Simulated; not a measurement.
## Run report: PtS2, geometry relaxation (part 2 of 2)

The same run, continued: PtS2 (3 atoms in the cell); DFT PBE+D3(BJ), scalar-relativistic, plane waves, PAW, no spin polarisation; cutoff 420 eV, 12×12×8 k-mesh, Gaussian smearing of 0.01 eV. The structure derives from an entry of the Crystallography Open Database.

Geometry of the input (Å; fractional positions):
```
3.5469  0.0000  0.0000
-1.7734  3.0717  0.0000
0.0000  0.0000  4.6169
Pt 0.0000  0.0000  0.0000
S  0.3333  0.6667  0.2586
S  0.6667  0.3333  0.7414
```

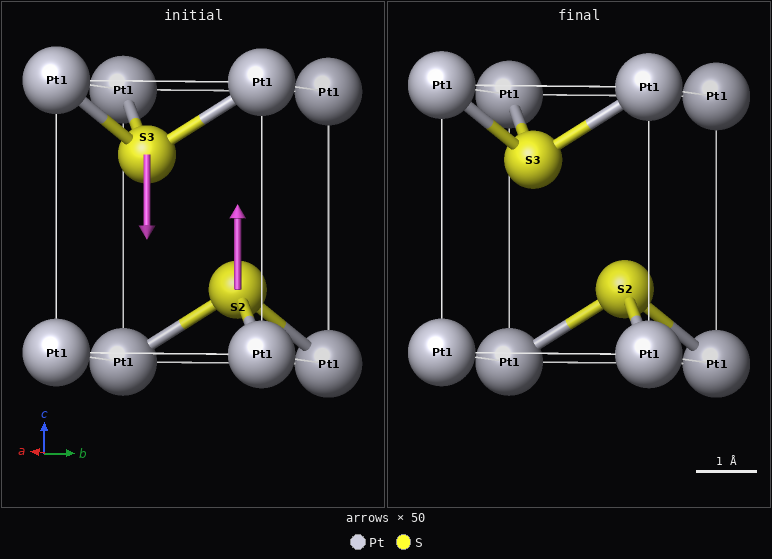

*Before (left) and after (right) the relaxation, at one scale (ball-and-stick view of the cell of the calculation, seen at an oblique angle). The pink arrows give the displacements (without the part carried along by the change of the cell), magnified 50 times.*

The largest moves relative to the cell, 0.029 Å, are those of S2 and S3. Pt stays in place. The drawn cell changes at constant volume: a = b 3.547 → 3.579 Å (+0.9 %), c 4.617 → 4.534 Å (−1.8 %). Among the contacts that change: Pt1–S2 2.370 → 2.390 Å. The space group stays P-3m1 (No. 164). The energy falls by 5.5 meV per atom in 2 geometry steps. The largest force component goes from 0.37 to 0.0054 eV/Å. The pressure goes from 4.88 to 1.41 GPa. A last SCF at the same geometry on a re-selected plane-wave basis shifts the energy by next to nothing (0.0 meV per atom). (Atoms are counted from 1 in the order of the input.)

```
basis re-selected at this cell: Δ(F+E_penalty+E_count) = -1.811e-5 eV, ΔP = -0.001 GPa vs the last step (what re-selecting the basis moved, of the pressure what is left beyond the Pulay correction that the steps carried, after the strain that the cell walked since its last selection, with what the two solves' SCF thresholds leave and, on support functions, any second-order correction that the steps lacked; it is no measure of the basis error at this ecutwfc). This SCF's stress stands 7.34e-2 GPa from its target on what of the cell is left free (relax.cell.stress_tol is 1.00e-1 GPa) and its largest allowed force component is 5.44e-3 eV/Å (relax.f_tol is 1.00e-2 eV/Å): within both
SCF converged after 8 iterations
Free energy (F): -14329.461362 eV
Harris-Foulkes:  -14329.461362 eV  (|F-HF|=0.00e0)
Internal energy: -14329.461344 eV  (E = F + TS)
E sigma→0 (E₀):  -14329.461353 eV
Entropy (-TS):   -0.000018 eV (-0.006 meV/atom)
Fermi energy:    13.041214 eV
--- Per-component energies (eV) ---
  E_band       = -272.273689
  E_kinetic    = 852.001521
  E_local      = -2692.165069  (includes V_loc(G=0)·N_el)
  E_nonlocal   = 255.501563
  E_hartree    = 1044.629524
  E_xc         = -456.873923
  E_vxc        = -479.031521  (∫ρ·V_xc dr)
  E_paw        = -10653.974634  (= ΣΔE_a)
  E_vpaw       = -297.839422  (= ΣTr[D̂ρ^β])
  E_aug_tail   = 0.000190  (compensation charges beyond the density's cutoff)
  E_ewald      = -2677.181320
  E_disp       = -1.399197  (pairwise vdW)
  E_smearing   = -0.000018  (= −TS)
  E_closure    = 0.000000  (closes the sum)
  Σ components = -14329.461362   (vs F -14329.461362, Δ=0.00e0)
--- Forces (eV/Å), atoms counted from 1 ---
  atom   1  Pt    -0.00000000    -0.00000000     0.00000000
  atom   2  S      0.00000000     0.00000000     0.00544159
  atom   3  S      0.00000000    -0.00000000    -0.00544159
  max |Σ_I F_I| component: 9.25e-18 eV/Å
--- Stress (GPa, compression-positive) ---
        1.371791      -0.000000       0.000000
       -0.000000       1.371791       0.000000
        0.000000       0.000000       1.481952
  P = ⅓ Tr σ = 1.4085 GPa (14.085 kbar)
--- Band table (eV; the first three rows and the last of 131) ---
  k-point 0: bands = ["-86.8935", "-41.1339", "-41.1339", "-41.0166", "-3.1632", "0.5516", "5.2135", "5.8280", "5.8280", "8.7281", "8.7281", "10.5031", "11.3827", "11.3827", "13.2104", "13.9995", "13.9995", "16.3706", "18.0812"]
  k-point 1: bands = ["-86.8935", "-41.1339", "-41.1339", "-41.0166", "-3.0791", "0.3022", "5.5146", "5.8412", "5.8412", "8.7141", "8.7141", "10.4674", "11.2676", "11.2676", "12.8820", "14.1902", "14.1902", "16.5756", "18.4068"]
  k-point 2: bands = ["-86.8935", "-41.1339", "-41.1339", "-41.0167", "-2.8351", "-0.2794", "5.8734", "5.8734", "6.2409", "8.6832", "8.6832", "10.3186", "11.0214", "11.0214", "12.1927", "14.6447", "14.6447", "17.1494", "19.1055"]
  k-point 130: bands = ["-86.8931", "-41.1479", "-41.1479", "-41.0140", "-0.7454", "-0.7454", "5.8490", "5.8490", "6.5214", "8.1096", "8.2841", "8.2841", "9.1834", "10.3824", "10.3824", "15.1665", "15.1665", "19.8058", "20.3808"]
--- Relaxed structure (3 steps of the walk, 3 accepted, 1 SCFs on fresh bases) ---
  F+E_penalty+E_count = -14329.46136223 eV   max|allowed force component| = 5.442e-3 eV/Å   (the final SCF, on the basis selected at the relaxed cell)
  cell:  # Å, volume = 50.3002 Å³
    - [3.5792629533797182, 3.901531999757999e-33, -3.563853750886279e-18]
    - [-1.7896314766898591, 3.0997326444513527, 1.781926875443139e-18]
    - [-4.6389853864661985e-18, -3.2117206607490767e-34, 4.5336903891561535]
  atoms:
    - { symbol: Pt, position: [8.691520308289257e-36, -2.7866474193201537e-35, -2.3182538441796384e-69] }
    - { symbol: S, position: [0.33333333333333326, 0.6666666666666665, 0.2650336687441183] }
    - { symbol: S, position: [0.6666666666666665, 0.33333333333333326, 0.7349663312558814] }
```

**Trajectory as extended XYZ (Å, eV, eV/Å), 4 frames, from step=1 to step=4**
```
3
Lattice="3.5469 0.0000 0.0000 -1.7734 3.0717 0.0000 0.0000 0.0000 4.6169" Properties=species:S:1:pos:R:3:forces:R:3 step=1 energy=-14329.44472 pressure_GPa=4.88
Pt    0.0000    0.0000    0.0000    0.0000   0.0000   0.0000
S     0.0000    2.0478    1.1941    0.0000   0.0000   0.3749
S     1.7734    1.0239    3.4228    0.0000   0.0000  -0.3749
3
Lattice="3.5718 0.0000 0.0000 -1.7859 3.0932 0.0000 0.0000 0.0000 4.5527" Properties=species:S:1:pos:R:3:forces:R:3 step=2 energy=-14329.46108 pressure_GPa=1.57
Pt    0.0000    0.0000    0.0000    0.0000   0.0000   0.0000
S     0.0000    2.0622    1.2080    0.0000   0.0000  -0.0201
S     1.7859    1.0311    3.3448    0.0000   0.0000   0.0201
3
Lattice="3.5793 0.0000 0.0000 -1.7896 3.0997 0.0000 0.0000 0.0000 4.5337" Properties=species:S:1:pos:R:3:forces:R:3 step=3 energy=-14329.46134 pressure_GPa=1.41
Pt    0.0000    0.0000    0.0000    0.0000   0.0000   0.0000
S     0.0000    2.0665    1.2016    0.0000   0.0000   0.0055
S     1.7896    1.0332    3.3321    0.0000   0.0000  -0.0055
3
Lattice="3.5793 0.0000 0.0000 -1.7896 3.0997 0.0000 0.0000 0.0000 4.5337" Properties=species:S:1:pos:R:3:forces:R:3 step=4 energy=-14329.46136 pressure_GPa=1.41
Pt    0.0000    0.0000    0.0000    0.0000   0.0000   0.0000
S     0.0000    2.0665    1.2016    0.0000   0.0000   0.0054
S     1.7896    1.0332    3.3321    0.0000   0.0000  -0.0054
```

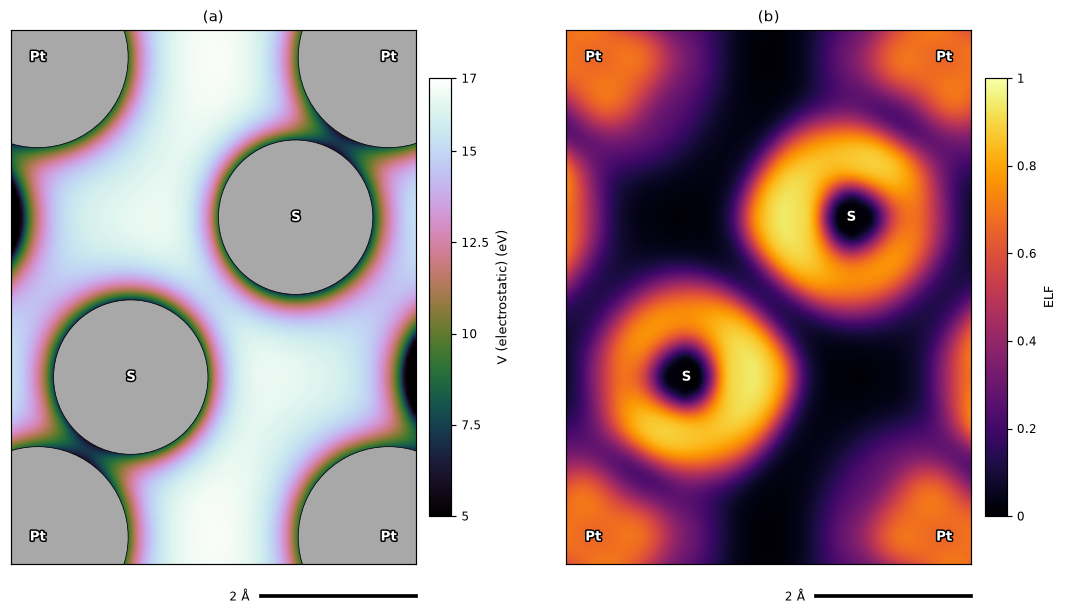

*(a) electrostatic potential energy of an electron; (b) electron localisation function on the (110) plane of the conventional cell. Grey discs, where drawn, cover atomic cores.*

Atoms in the plane: Pt and S. Pt–S (2.39 Å): the ELF is about 0.45 at the midpoint. The strong features right at Pt lie inside the PAW spheres (semicore, d or f shells) and say nothing about bonding. Outside the cores the potential energy rises away from the atoms and is highest about 2.2 Å from the nearest atoms; outside the discs it spans about 11 eV, and its zero is arbitrary. Core electrons are frozen (PAW), so the fields are smoothed inside the atomic spheres.

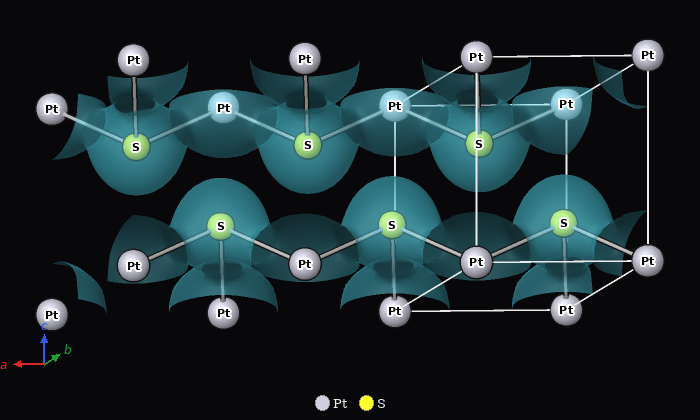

*Isosurface of the valence electron density at 0.5 e/Å³ (cyan), seen at an oblique angle. Sticks mark near contacts. The outline is the cell set on symmetry axes.*

At this value the density is joined into sheets; it holds about 75 % of the electrons treated as valence (semicore included). On the grid the lowest density along these lines, outside the cores, is 0.67 e/Å³ (Pt–S, 2.39 Å).

Cost: the PBE+D3(BJ) fixed-volume relaxation behind this (3 atoms in its input) took 48 s of wall time on one thread (processor not recorded). Launch command: `dft run input.yaml --threads 1 --pin off --max-ram 2560MiB --backend cpu --events-out ev --progress --plain --runs-dir out`. The program was a development build.
